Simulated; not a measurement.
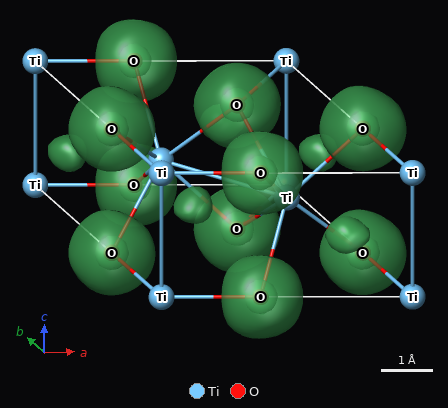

Figure. TiO. Isosurface of the electron localisation function at 0.65 (green), seen at an oblique angle. Only the valence region is drawn (cores and ρ < 0.01 e/Å³ removed). Sticks mark near contacts.

Space group P-62m; a cell that goes back to a database of computed crystals (as listed there, or changed since), not necessarily the ambient phase; computed pressure about −6 GPa in this cell.

All numbers below come from Kohn-Sham DFT of a periodic cell, PBEsol, built-in PAW.

In a PAW calculation such maps are meaningful between the atoms, not at the nuclei.

Input file:

```
crystal:
  lattice:
    - [4.989087772, 0.0, 0.0]
    - [-2.494543886, 4.3206767523, 0.0]
    - [0.0, 0.0, 2.87331344]
  atoms:
    - { symbol: Ti, position: [0.0, 0.0, 0.0] }
    - { symbol: Ti, position: [0.3333333333, 0.6666666667, 0.5] }
    - { symbol: Ti, position: [0.6666666667, 0.3333333333, 0.5] }
    - { symbol: O, position: [0.0, 0.39444076, 0.0] }
    - { symbol: O, position: [0.39444076, 0.0, 0.0] }
    - { symbol: O, position: [0.60555924, 0.60555924, 0.0] }
hamiltonian:
  xc: pbesol
  pseudopotentials: { kind: paw }
kpoints:
  mp_grid: { grid: [6, 6, 8] }
scf:
  occupations: { method: fermi_dirac, width: 0.05 }
  n_extra_bands: 15
output:
  forces: true
  stress: true
  eigenvalues: true
  dos: { projected: false, de: 0.05, nscf_kmesh: { grid: [9, 9, 12] } }
  write_density: true
  write_potential: true
  elf: true
  volumetric_format: npy
```

Command:

```sh
dft run input.yaml --threads 2 --pin off --max-ram 5632MiB --backend cpu --events-out ev --progress --plain --runs-dir out
```

Below, planes, directions and counts refer to the conventional cell (a = 4.99 Å, b = 4.99 Å, c = 2.87 Å, α = 90.00°, β = 90.00°, γ = 120.00°).

Q: Where are the electrons localised?

A: At this value the surface marks out three regions wrapped around O (the valence shell of each) and three pockets between the atoms, centred on no nucleus (multi-centre or interstitial), counted in one cell of 6 atoms. Any copies at cell faces, edges or corners count once. Along the contacts the grid gives the following. Ti–O (1.97 Å): the ELF peaks at about 0.85 in the valence shell of O, 0.6 Å from its nucleus, and is about 0.20 at the midpoint; no localised pair shows between them. Ti–Ti (2.87 Å): the ELF is about 0.35 at the midpoint.

Q: Does the calculation make it a metal, or give it a gap?

A: It has no gap at the Fermi level in this calculation; for some compounds with open d or f shells that is a failure of the functional, or of the magnetic order tried, and not a property.

Cost: a run of the calculation behind this (6 atoms in its input) took 9.4 s of wall time on 2 threads of AMD EPYC 7R43 (Zen 3), with a peak memory of 0.49 GiB. The host was shared, and the program was a development build.
